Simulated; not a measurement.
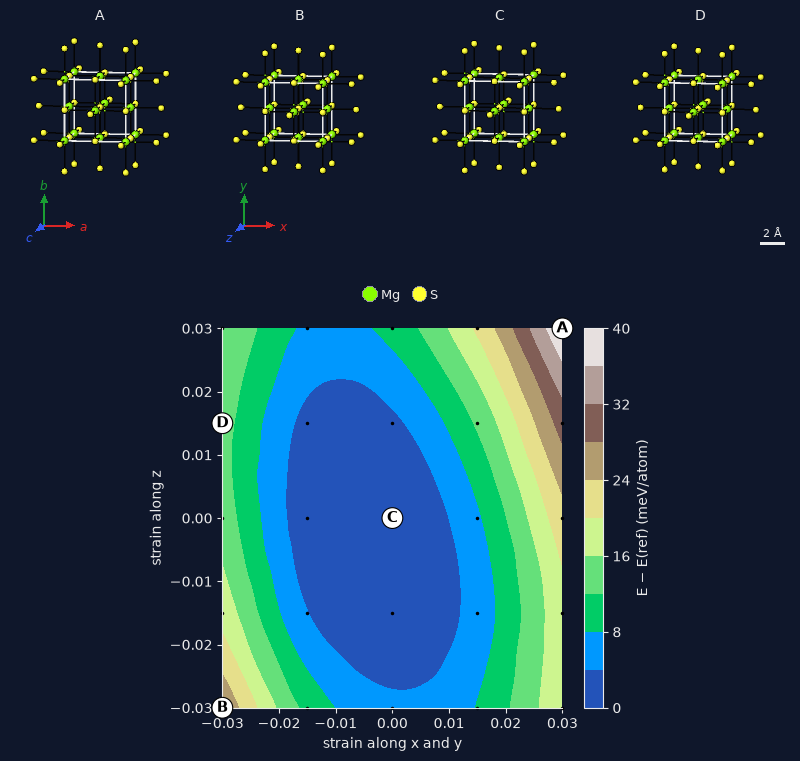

Crystalline MgS (Fm-3m): the cell is strained equally along x and y and separately along z, with the atoms kept at their fractional coordinates. x, y and z are the Cartesian axes of the input. The map is interpolated between the computed points (dots). The lettered frames are marked on it. Style: ball-and-stick. Shown: the conventional cell (4 times the calculation's cell), along the c axis, with a slight tilt. Lengths and directions refer to the drawn axes.

Method: DFT PBEsol, scalar-relativistic, plane waves, PAW. (plane-wave cutoff 420 eV; k-point mesh 8 × 8 × 8; occupations gaussian; smearing width 0.05 eV; no spin polarisation). Energies (free energies at the smearing named) are counted from the cell as listed in its source, which wasn't relaxed.

Question: What does the map show?

Answer: In pairs of (strain along x and y; strain along z): the lowest computed point lies at (0.000, 0.000) (0.0 meV/atom), the highest at (0.030, 0.030) (39.7 meV/atom). The valley is tilted: raising the in-plane strain is made harder by raising the strain along z. Over the ranges scanned the energy rises more along the first axis, the in-plane strain. The pressure runs from −6.4 GPa at (0.030, 0.030) to 7.3 GPa at (−0.030, −0.030). The frames lie at A (0.030, 0.030): 39.7 meV/atom, B (−0.030, −0.030): 27.4 meV/atom, C (0.000, 0.000): 0.0 meV/atom, D (−0.030, 0.015): 13.5 meV/atom.

The computed points:

Rows: strain along x and y; columns: strain along z; values in meV/atom.

```tsv
	−0.030	−0.015	0.000	0.015	0.030
−0.030	27.4	18.6	14.2	13.5	16.0
−0.015	10.8	4.1	1.7	3.0	7.3
0.000	5.0	0.3	0.0	3.2	9.4
0.015	8.2	5.7	7.4	12.6	20.7
0.030	19.2	18.8	22.5	29.7	39.7
```

Time and hardware: 25 of the runs behind this (PBEsol single point; inputs of 2 atoms) needed 0.52 to 1.6 s of wall time each (median 0.84 s), on one thread of Arm Neoverse N1 (where recorded). Launch command of the longest: `dft run input.yaml --threads 1 --pin off --max-ram 2560MiB --backend cpu --events-out ev --progress --plain --runs-dir out`. Some hosts were shared, so the times are rough. The program was a development build.
